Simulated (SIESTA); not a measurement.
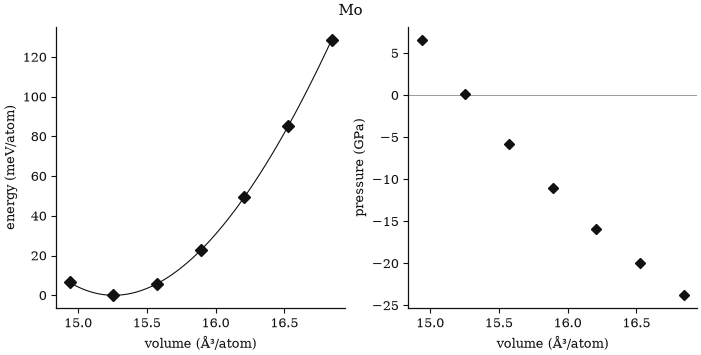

Energy and pressure against volume for Mo, space group Im-3m (No. 229).

A third-order Birch–Murnaghan fit gives V0 = 15.26 Å³/atom, B0 = 298 GPa and B′ = 4.3. The energy is 6 meV/atom at volume 14.94 Å³/atom and 129 meV/atom at 16.85 Å³/atom; the lowest computed point is at volume 15.26 Å³/atom (0 meV/atom), and no other minimum shows. The pressure falls from 6.60 GPa at volume 14.94 Å³/atom to −23.80 GPa at 16.85 Å³/atom, and changes sign near 15.26 Å³/atom.

Method: DFT in numerical atomic orbitals with pseudopotentials, no spin polarisation; energies at scaled volumes of the given cell, shape and fractions fixed, counted from the fit's minimum, third-order Birch-Murnaghan fit (SIESTA 5.4.2). Level: LDA.

- k mesh: 12×12×12
- occupations: Fermi–Dirac
- smearing width: 0.05 eV
- potentials: PseudoDojo 0.4 standard, converted to PSML, two zetas on semicore shells
- program settings: basis DZP, mesh cutoff 800 Ry

Cell as given: a = 2.743 Å, b = 2.743 Å, c = 2.743 Å, α = 109.47°, β = 109.47°, γ = 109.47°; 1 atom.

Keep in mind: mulliken charges mean little with such far-reaching orbitals.

Run time: a run of the LDA equation of state behind this needed 14 min (wall time) on one thread of Intel Xeon at 2.5 GHz (Skylake/Cascade Lake). The host was shared with other jobs.
